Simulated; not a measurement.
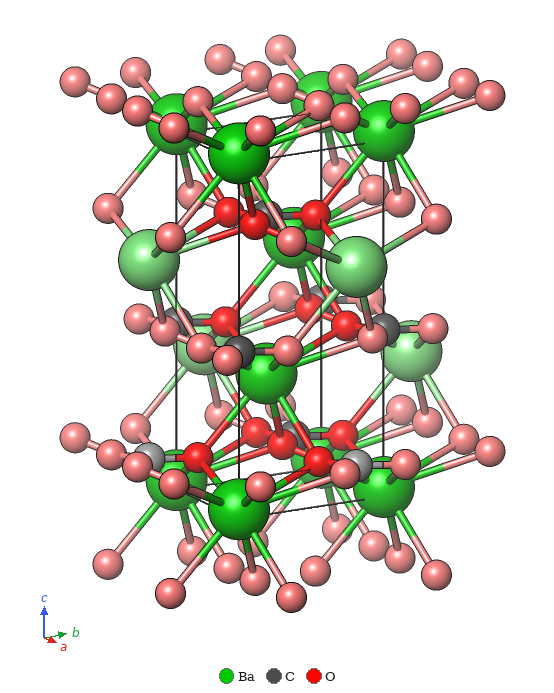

Structure drawing (ball-and-stick), viewed slightly off an axis. The parallelepiped is the conventional unit cell. Atoms just outside the outline that bond to atoms inside are added, in fainter colours.

BaCO3, space group R3m (No. 160), a = 5.355 Å, b = 5.355 Å, c = 9.051 Å, α = 90.00°, β = 90.00°, γ = 120.00°. Provenance: a structure listed in the Materials Project. Earlier steps of the study may have refined or changed the cell and positions. A calculation with the program used it as input.

This one geometry was computed with an electronic-structure code (DFT, plane waves, PAW) at six levels of theory: LDA, dielectric-dependent PBE0 (fraction 1/eps_inf of PBE), HSE06, r2SCANh, r2SCAN and PBE. It was relaxed beforehand with r2SCAN.

### Which level gives the highest pressure at this volume, and what does that say about its equilibrium volume?

Highest: PBE (2.9 GPa), which points to the largest equilibrium volume. Lowest, with the smallest volume: LDA (-4.3 GPa). Levels within 0.5 GPa of each other can't be told apart.

### How does the band gap change with the level of theory?

LDA: a gap of 4.36 eV, indirect; PBE: a gap of 4.64 eV, indirect; r2SCAN: a gap of 5.20 eV, indirect; r2SCANh: a gap of 6.12 eV, indirect; HSE06: a gap of 6.41 eV, indirect; dielectric-dependent PBE0 (fraction 1/eps_inf of PBE): a gap of 8.15 eV, indirect.

### Collect the results in a table.

| level | cutoff (eV) | k-mesh of the run's cell | gap (eV) | pressure (GPa) |
| --- | --- | --- | --- | --- |
| LDA | 420 | 6×6×6 | 4.36 | -4.3 |
| dielectric-dependent PBE0 (fraction 1/eps_inf of PBE) | 420 | 4×4×4 | 8.15 | -2.2 |
| HSE06 | 420 | 4×4×4 | 6.41 | -0.8 |
| r2SCANh | 500 | 4×4×4 | 6.12 | -1.0 |
| r2SCAN | 500 | 6×6×6 | 5.20 | 0.0 |
| PBE | 420 | 6×6×6 | 4.64 | 2.9 |

Gaps are taken on the k-mesh, the band path or extra points of each run.

Time and hardware: 6 timed runs behind this (inputs of 5 atoms) took 2.2 to 58 s of wall time each (median 24 s), on 4 threads of Arm Neoverse V1. Of these: LDA single point, 2.2 s; PBE band structure, 3.3 s; r2SCAN single point, 4.5 s; HSE06 single point, 43 s; r2SCANh single point, 57 s. Launch command: `dft run input.yaml --threads 4 --pin off --max-ram 5529MiB --backend cpu --events-out ev --progress --plain --runs-dir out`. Each time covers all that its run computed. The hosts were shared with other jobs. The program was a development build.
